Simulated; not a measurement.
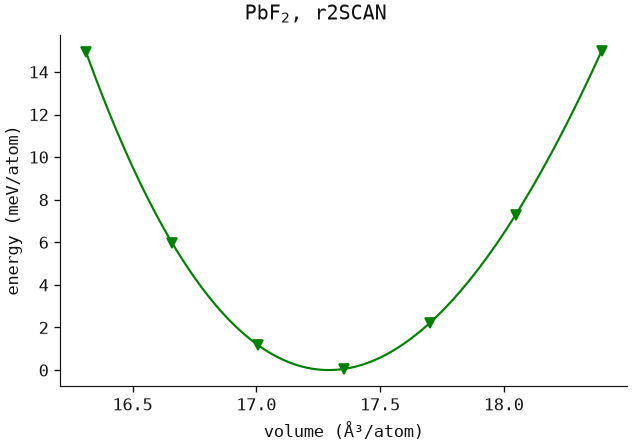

The picture above shows the energy against volume for PbF₂, space group Fm-3m (No. 225).

Cell as given: a = 4.191 Å, b = 4.191 Å, c = 4.191 Å, α = 60.00°, β = 60.00°, γ = 60.00°; 3 atoms.

Calculation: all-electron LAPW DFT, no spin polarisation; energies at scaled volumes of the given cell, shape and fractions fixed, counted from the fit's minimum, third-order Birch-Murnaghan fit. Level: r2SCAN.

| setting | value |
| --- | --- |
| k mesh | 8×8×8 |
| occupations | Fermi–Dirac |
| smearing width | 0.05 eV |
| potentials | all electron LAPW, scalar relativistic |
| program settings | basis error eV/atom 0.002 |

This calculation gives: equilibrium volume 17.29 Å³/atom and bulk modulus 76.9 GPa.

Now the level changes from r2SCAN to LDA. How do these quantities change?

The equilibrium volume falls from 17.29 to 16.36 Å³/atom (−5.4 %) and the bulk modulus rises from 76.9 to 87.3 GPa (+14 %).

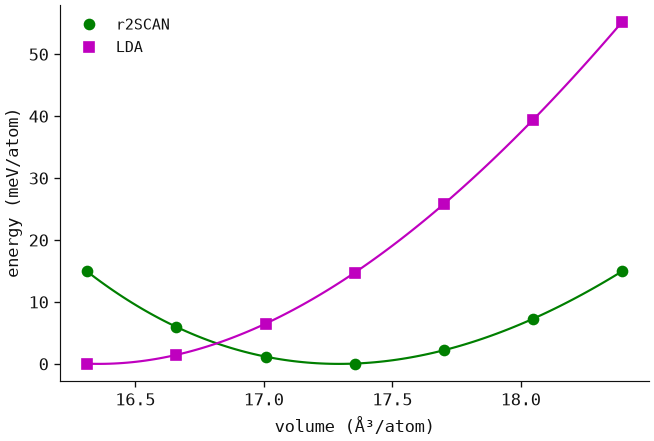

The two results together.

For r2SCAN, limits of the calculation: spin-orbit coupling left out, heavy elements.

For LDA, limits of the calculation: the fit and the printed pressures may not fully agree, or the minimum may lie near the end of the range; spin-orbit coupling left out, heavy elements.

V0 and the bulk modulus come from third-order Birch–Murnaghan fits.

Wall time of the runs with 3 atoms in the input: LDA equation of state, 25 s; r2SCAN equation of state, 35 s. They ran on 2 threads of Intel Xeon Platinum 8488C (Sapphire Rapids). The times give a sense of scale, and aren't a controlled comparison. The hosts were shared with other jobs. The program was a development build.
